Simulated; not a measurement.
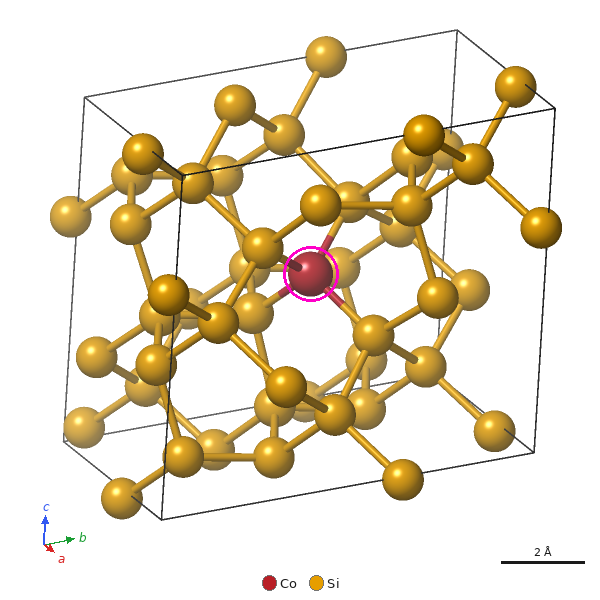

View slightly off an axis, drawn as a ball-and-stick model. Lines trace the edges of the supercell. The host is Si, in a cell of 36 sites, and the cell carries a charge of -1. A ring marks the defect's site.

Q: Name the defect and give its surroundings.

A: Cobalt on a silicon site (a substitutional impurity). It is bonded to four Si in a tetrahedral arrangement at about 2.2 Å.

Calculation details: DFT PBE, scalar-relativistic, plane waves, PAW; plane-wave cutoff 420 eV, a 2×2×2 mesh of k-points, Gaussian smearing of 0.02 eV, collinear spins.

Q: Is the defect magnetic?

A: No net moment in this solution.

The atoms were relaxed in the host's cell with DFT PBE, scalar-relativistic, plane waves, PAW.

Time and hardware: the PBE relaxation behind this (36 atoms in its input) took 83 s of wall time on 4 threads of Intel Xeon 6975P-C (Granite Rapids), with a peak memory of 2.1 GiB. The machine was shared, and the program was a development build.
